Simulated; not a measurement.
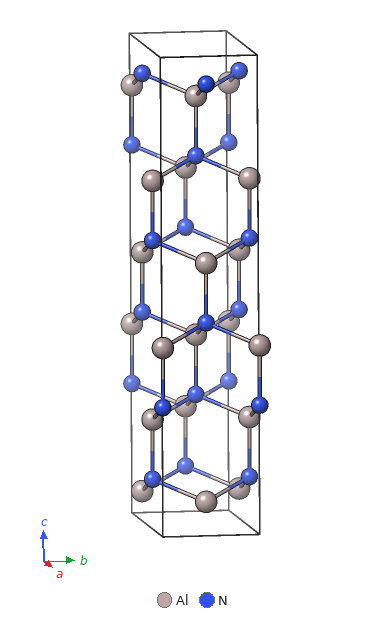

This ball-and-stick model is shown from a general direction. The conventional unit cell is drawn as a box.

AlN, space group Cm (No. 8), a = 5.35 Å, b = 3.09 Å, c = 15.14 Å, α = 90.00°, β = 91.69°, γ = 90.00°.

Results below were computed with an electronic-structure code, DFT r2SCAN, scalar-relativistic, plane waves, PAW; the settings were a cutoff energy of 500 eV, k-points about 0.29 Å⁻¹ apart, Gaussian smearing of 0.05 eV, no spin polarisation.

**Metal or not?**

An insulator at this level, with a gap of 3.68 eV on the k-mesh (the true edges may lie between mesh points, so the gap can be somewhat smaller).

**Would the cell expand or shrink if it could?**

The computed pressure is -0.2 GPa (stretched: it would shrink). The stress isn't hydrostatic: its largest component is 3.2 GPa in size.

Provenance: a structure listed in the Materials Project. The cell was then strained or its atoms displaced on purpose. A calculation with the program used it as input.

At this level of theory the run's own cell isn't at rest (forces up to 1.0 eV/Å), so its distances can differ from those at equilibrium, the more so the softer the solid.

Timing: the r2SCAN single point behind this (12 atoms in its input) took 24 s of wall time on 2 threads of Intel Xeon Platinum 8259CL (Skylake/Cascade Lake), with a peak memory of 0.71 GiB. The host was shared, so the time is rough. The program was a development build.
